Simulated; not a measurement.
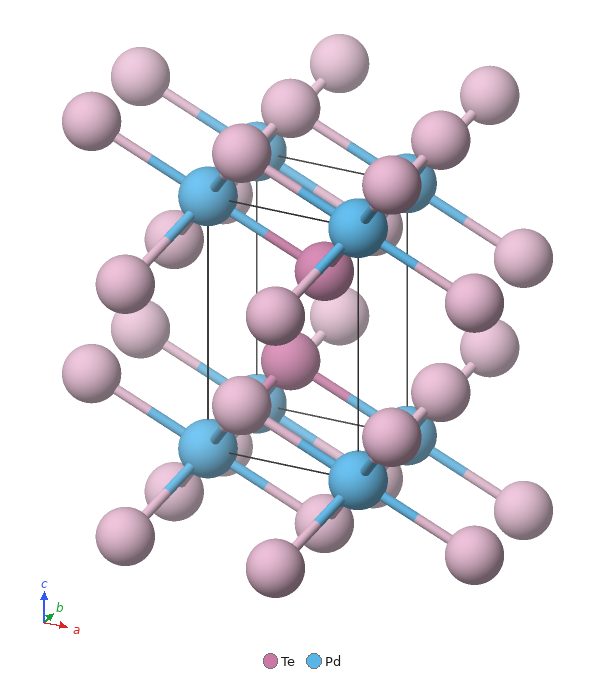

The crystal in a ball-and-stick representation, seen slightly off an axis. The wireframe shows the conventional unit cell. Bonded atoms from the next cells complete the picture, in fainter colours. Cell: a = 4.05 Å, b = 4.05 Å, c = 5.05 Å, α = 90.00°, β = 90.00°, γ = 120.00°.

It goes back to a structure as deposited in the Crystallography Open Database. Earlier steps of the study may have refined or changed the cell and positions. A calculation with the program used it as input.

Question: Describe the crystal.

Answer: The formula is Te2Pd. Space group P-3m1 (No. 164), lattice primitive hexagonal. This arrangement goes by the name cadmium iodide (CdI₂, 1T) type. One cell contains 2 Te, 1 Pd, 3 atoms in all. About every Te there are three Pd in a trigonal pyramidal arrangement at about 2.7 Å. The coordination shell of Pd holds six Te in a distorted octahedral arrangement at about 2.7 Å. The contacts within bonding distance build Te2Pd layers parallel to (001).

Setup: DFT PBEsol, scalar-relativistic, plane waves, PAW; E_cut = 420 eV, Brillouin-zone sampling on a 12×12×8 mesh, Gaussian smearing of 0.1 eV, no spin polarisation.

Question: Metal or not?

Answer: No gap: in this calculation bands cross the Fermi level.

Question: Predict the Bader charges.

Answer: Te +0.13 e; Pd -0.26 e.

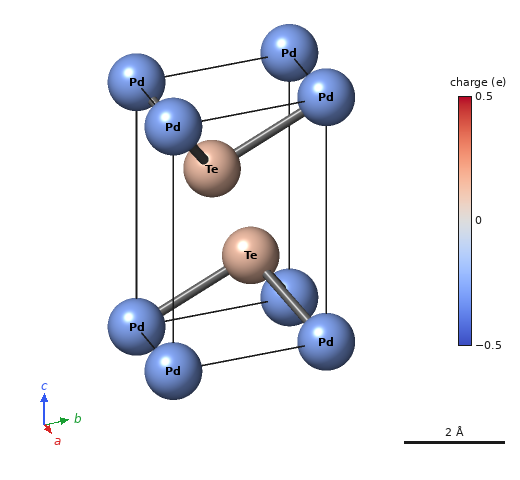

The atoms coloured by those charges. The run's cell of 3 atoms is drawn.

Question: Is the structure in equilibrium?

Answer: No. The largest force is 0.21 eV/Å, on Te. The pressure is -0.7 GPa, so the cell would contract.

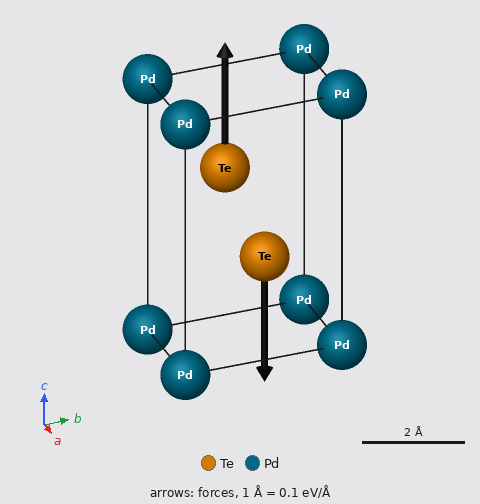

The forces as arrows. The run's cell of 3 atoms is drawn.

Cost: the PBEsol single point behind this (3 atoms in its input) needed 36 s of wall time on one thread of AMD EPYC 9R45 (Zen 5). Command: `dft run input.yaml --threads 1 --pin off --max-ram 2560MiB --backend cpu --events-out ev --progress --plain --runs-dir out`. The host was shared, and the program was a development build.
